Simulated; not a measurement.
PtS2

```yaml
crystal:
  lattice:
    - [3.57926, 0.00000, 0.00000]
    - [-1.78963, 3.09973, 0.00000]
    - [0.00000, 0.00000, 4.53369]
  atoms:
    - { symbol: Pt, position: [0.00000, 0.00000, 0.00000] }
    - { symbol: S, position: [0.33333, 0.66667, 0.26503] }
    - { symbol: S, position: [0.66667, 0.33333, 0.73497] }
```

Space group P-3m1; changed on purpose from its base cell (volume × 0.97, shape and atoms relaxed).

These are results of DFT PBE+D3(BJ), scalar-relativistic, plane waves, PAW, not measurements.

Question: Predict the valence pseudo-density and electron localisation function between the atoms.

Answer: Pt–S (2.39 Å): ρ is about 0.67 e/Å³ halfway; the ELF peaks at about 0.90 in the valence shell of S, 0.8 Å from its nucleus, and is about 0.45 at the midpoint.

Question: Does the calculation make it a metal, or give it a gap?

Answer: It has no gap at the Fermi level in this calculation; for some compounds with open d or f shells that is a failure of the functional, or of the magnetic order tried, and not a property.

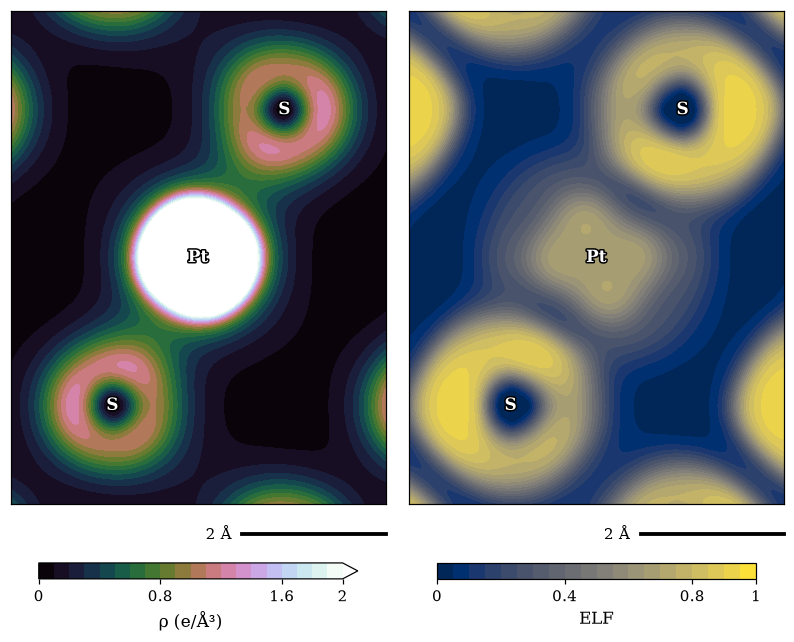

Computed valence pseudo-density and electron localisation function on the (110) plane of the conventional cell, in this order. 

The density is the valence pseudo-density of a PAW calculation; it isn't the true density close to the nuclei.

The PBE+D3(BJ) fixed-volume relaxation behind this (3 atoms in its input) needed 48 s of wall time on one thread (processor not recorded). Command: `dft run input.yaml --threads 1 --pin off --max-ram 2560MiB --backend cpu --events-out ev --progress --plain --runs-dir out`. The program was a development build.
